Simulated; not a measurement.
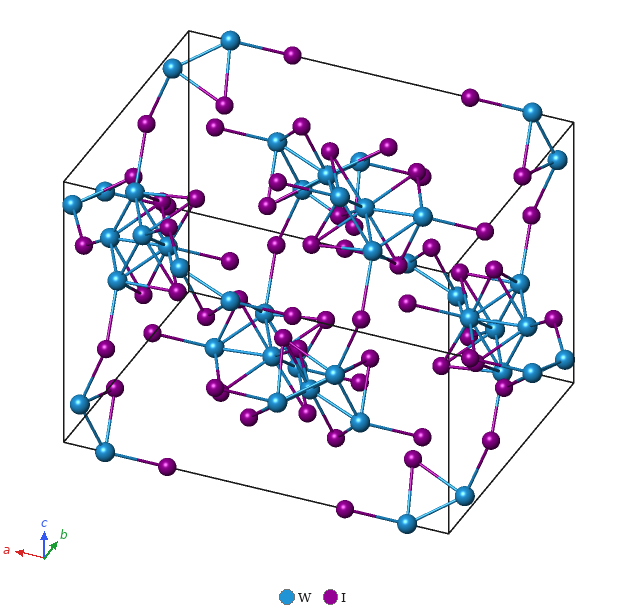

The image is a ball-and-stick drawing of a crystal, viewed from a general direction. Atoms at the boundary of the conventional unit cell (the box) are drawn once for each face, edge or corner they touch. Cell: a = 17.592 Å, b = 12.883 Å, c = 12.880 Å, α = 90.00°, β = 90.00°, γ = 90.00°.

Describe the crystal.

Formula: WI$_{2}$. It belongs to space group Cmce (No. 64) and has a base-centred orthorhombic lattice. The cell has 72 atoms, namely 24 W, 48 I. W bonds to five I and four W (about 2.8 to 2.9 Å to I, 2.7 Å to W). With all contacts inside bonding distance counted, the coordination numbers are I 1 to 3 (mean 2.5). The contacts within bonding distance build WI2 layers parallel to (100).

The model was built from a structure listed in the Materials Project. The structure drawn was relaxed with DFT PBE, scalar-relativistic, plane waves, PAW.

Cost: the PBE cell relaxation behind this (36 atoms in its input) took 6.6 min of wall time on 8 threads of Intel Xeon Platinum 8488C (Sapphire Rapids), with a peak memory of 16 GiB. The host was shared with other jobs. The program was a development build.
